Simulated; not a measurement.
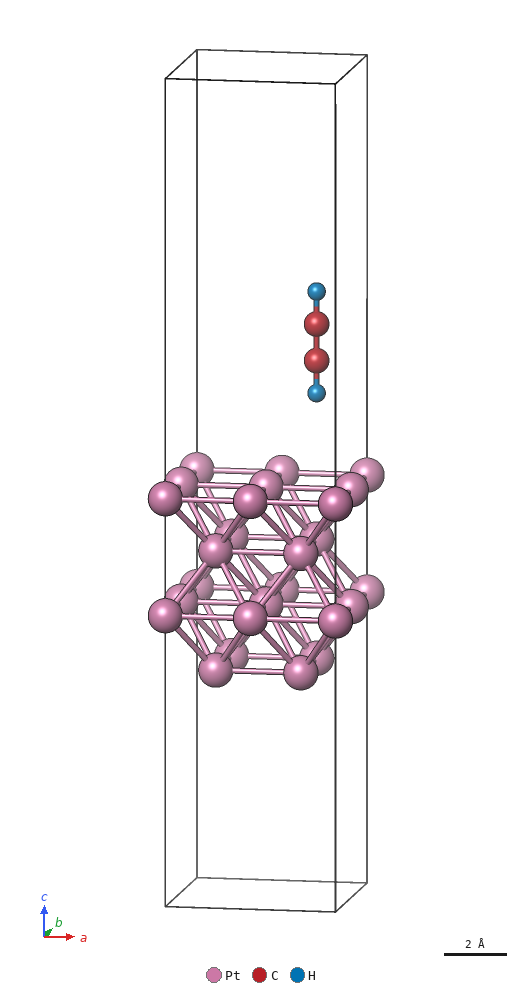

The crystal in a ball-and-stick representation, seen slightly off an axis. The simulation cell is outlined; an atom on or near a face, edge or corner is repeated at each equivalent position. Finite groups of bonded atoms are drawn whole. Cell: a = 5.615 Å, b = 5.615 Å, c = 27.277 Å, α = 90.00°, β = 90.00°, γ = 90.00°.

What can be read from this drawing?

- The structure is one of HPt8C.
- The cell has 20 atoms, namely 2 H, 16 Pt, 2 C.
- Around each C lies one C and one H in a nearly linear arrangement (about 1.2 Å to C, 1.1 Å to H). H is linked to one C at about 1.1 Å.
- Neighbours within bonding distance: Pt 8 to 12 (mean 10.0).

The cell started as a measured structure from the Crystallography Open Database, from which, or from its relaxed cell, a slab was cut and an adsorbate added. The atoms were relaxed in a fixed cell with the program, DFT PBE, scalar-relativistic, plane waves, PAW, but for eight held in place.

Cost: the PBE relaxation behind this (20 atoms in its input) took 4.9 min of wall time on 4 threads of Intel Xeon Platinum 8259CL (Skylake/Cascade Lake), with a peak memory of 2.9 GiB. The host was shared, and the program was a development build.
